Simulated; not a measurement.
Input

```
crystal:
  lattice:
    - [2.77145, 1.6000974035, 4.4776]
    - [-2.77145, 1.6000974035, 4.4776]
    - [0.0, -3.2001948071, 4.4776]
  atoms:
    - { symbol: La, position: [0.25, 0.25, 0.25] }
    - { symbol: La, position: [0.75, 0.75, 0.75] }
    - { symbol: Ga, position: [0.0, 0.0, 0.0] }
    - { symbol: Ga, position: [0.5, 0.5, 0.5] }
    - { symbol: O, position: [0.8048, 0.6952, 0.25] }
    - { symbol: O, position: [0.25, 0.8048, 0.6952] }
    - { symbol: O, position: [0.6952, 0.25, 0.8048] }
    - { symbol: O, position: [0.1952, 0.3048, 0.75] }
    - { symbol: O, position: [0.75, 0.1952, 0.3048] }
    - { symbol: O, position: [0.3048, 0.75, 0.1952] }
basis:
  ecutwfc: 420
  fft_grid_basis: typed
kpoints:
  mp_grid: { grid: [6, 6, 6] }
hamiltonian:
  xc: pbe
  pseudopotentials: { kind: paw }
scf:
  occupations: { method: gaussian, width: 0.05 }
output:
  forces: true
  stress: true
  eigenvalues: true
  bader: true
  write_density: true
  volumetric_format: npy
  elf: true
```

Launched as:

```sh
dft run input.yaml --threads 2 --pin off --max-ram 4096MiB --backend cpu --events-out ev --progress --plain --runs-dir out
```

The picture shows the conventional cell (a = 5.54 Å, b = 5.54 Å, c = 13.43 Å, α = 90.00°, β = 90.00°, γ = 120.00°).

Space group R-3c; the calculation finds a residual pressure of about 3 GPa at this fixed cell.

Level of theory: DFT PBE, scalar-relativistic, plane waves, PAW.

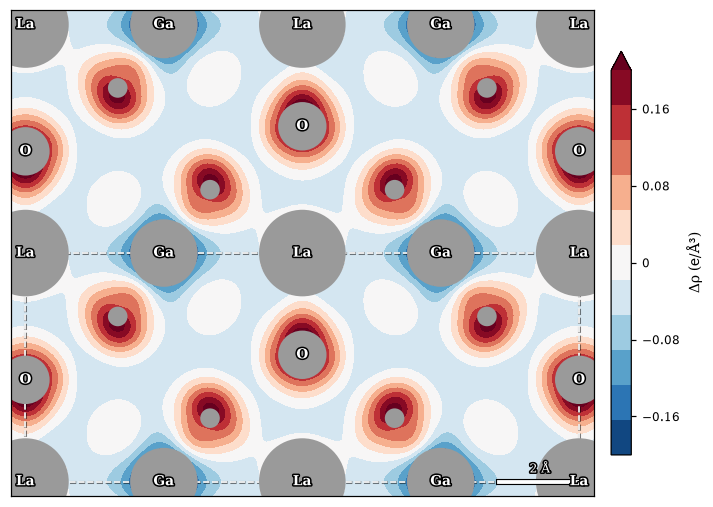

LaGaO3. Density of the crystal less the sum of free-atom densities: a map on the (11̄0) plane of the conventional cell, with grey discs over the atomic cores. Cores are masked to 1.0 Å (La), 0.8 Å (Ga) and 0.6 Å (O).

In a PAW calculation such maps are meaningful between the atoms, not at the nuclei.

**Where does charge go when the atoms form this crystal?**

Ga–O (1.98 Å): Δρ is +0.03 e/Å³ at the midpoint (close to a masked core, so read it with care) (this contact isn't in the plane drawn). La–O (2.47 Å): Δρ is +0.03 e/Å³ at the midpoint (close to a masked core, so read it with care). Ga–La (3.36 Å): Δρ is −0.04 e/Å³ at the midpoint. Over the whole cell, outside the masked cores, the largest gain lies at the edge of the masked core of O, and the largest loss lies at the edge of the masked core of Ga. The rearranged charge, half the integral of |Δρ|, is about 0.28 e an atom. Bader charges: La +2.09, Ga +1.91 and O −1.33 e.

**Does the calculation give a gap?**

It is gapped, with a Kohn–Sham gap of 3.6 eV at the computed k-points.

Run time: 2 min on 2 threads of Intel(R) Xeon(R) Processor @ 2.50GHz (Skylake/Cascade Lake) (shared host), peak memory 0.55 GiB.
